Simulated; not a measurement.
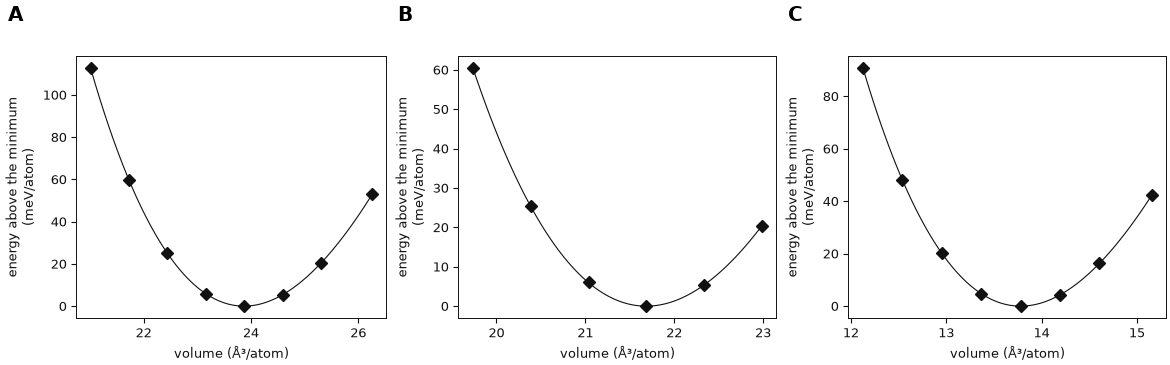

Each panel shows the energy above the minimum against volume for one of these solids: CaO, Fm-3m (No. 225); TiSb₂, I4/mcm (No. 140); YSe, Fm-3m (No. 225).

Method: third-order Birch-Murnaghan fit to density functional energies at scaled volumes of the given relaxed cell, shape and atoms relaxed at each volume (as far as symmetry leaves them free); energies count from the fitted minimum; plane waves with PAW datasets, Γ-centred k mesh. Level: r2SCAN, no spin polarisation.

### Match the panels to the solids.

A is YSe (energy above the minimum from 0.0 meV/atom to 112.8 meV/atom, V0 23.87 Å³/atom, B0 84.1 GPa); B is TiSb₂ (energy above the minimum from 0.0 meV/atom to 60.5 meV/atom, V0 21.69 Å³/atom, B0 93.1 GPa); C is CaO (energy above the minimum from 0.0 meV/atom to 90.8 meV/atom, V0 13.78 Å³/atom, B0 117 GPa).

For YSe, limits of the calculation: no spin polarisation, a magnetic state may lie lower.

Run times: 22 of the runs behind this (inputs of 2 to 6 atoms) took 3.2 s to 3.2 min of wall time each (median 9.3 s), on one thread of various Arm Neoverse and Intel Xeon processors. The hosts were shared with other jobs. The program was a development build.
